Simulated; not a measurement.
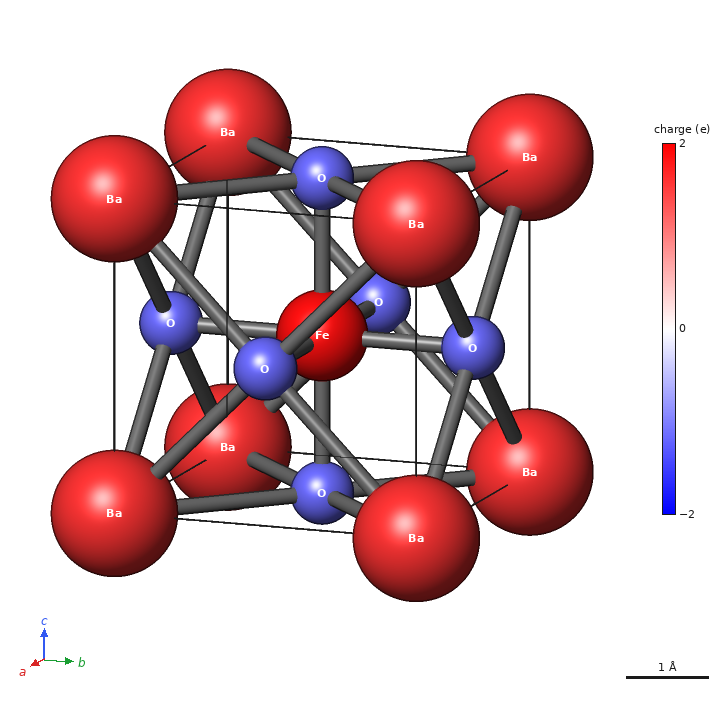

The crystal in a ball-and-stick representation, seen slightly off an axis. The simulation cell is outlined; an atom on or near a face, edge or corner is repeated at each equivalent position. The atoms of this BaFeO₃ cell are coloured by their Bader charge.

The numbers come from DFT r2SCAN, scalar-relativistic, plane waves, PAW, using wavefunction cutoff 500 eV, an 8×8×8 k-point grid, Gaussian smearing of 0.05 eV, collinear spins. The state is ferromagnetic.

Give the charges by element.

Answer. Most positive: Fe; most negative: O. Charges: about Ba +1.6 e; Fe +1.9 e; O -1.2 e.

It goes back to a structure as deposited in the Crystallography Open Database. Earlier steps of the study, as a rule a relaxation of our own, may have changed the cell and positions, so they can lie some per cent off the listed ones. It went into a calculation with the program.

The run behind this (5 atoms in its input, 3 SCF iterations) took 31 s of wall time on 4 threads of Intel Xeon Platinum 8259CL (Skylake/Cascade Lake), with a peak memory of 0.69 GiB. The host was shared, and the program was a development build.
